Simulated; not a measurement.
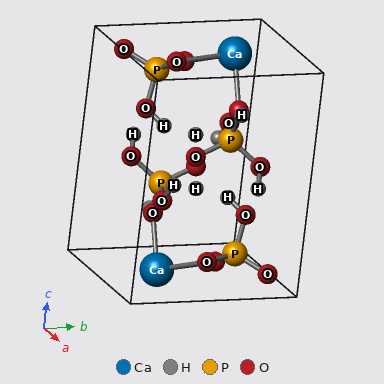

Crystal structure, ball-and-stick style, seen from a general direction. One conventional unit cell is framed, with atoms on its boundary repeated. Cell: a = 5.556 Å, b = 6.501 Å, c = 10.922 Å, α = 83.70°, β = 77.32°, γ = 66.62°.

Characterise what is shown.

The solid is CaP2H4O8. It belongs to space group P-1 (No. 2) and has a primitive triclinic lattice. Cell content: 2 Ca, 4 P, 8 H, 16 O, that is 2 formula units. Coordination numbers (contacts within bonding distance): Ca 6, P 4, H 1 and O 1 to 3 (mean 2.2).

Origin of the cell: a structure based on an entry of the Crystallography Open Database. Cell shown after relaxation with DFT PBE+D3(BJ), scalar-relativistic, plane waves, PAW.

Cost: the PBE+D3(BJ) cell relaxation behind this took 73 s of wall time on 8 threads of Intel Xeon Platinum 8559C (Emerald Rapids). Shared host; development build.
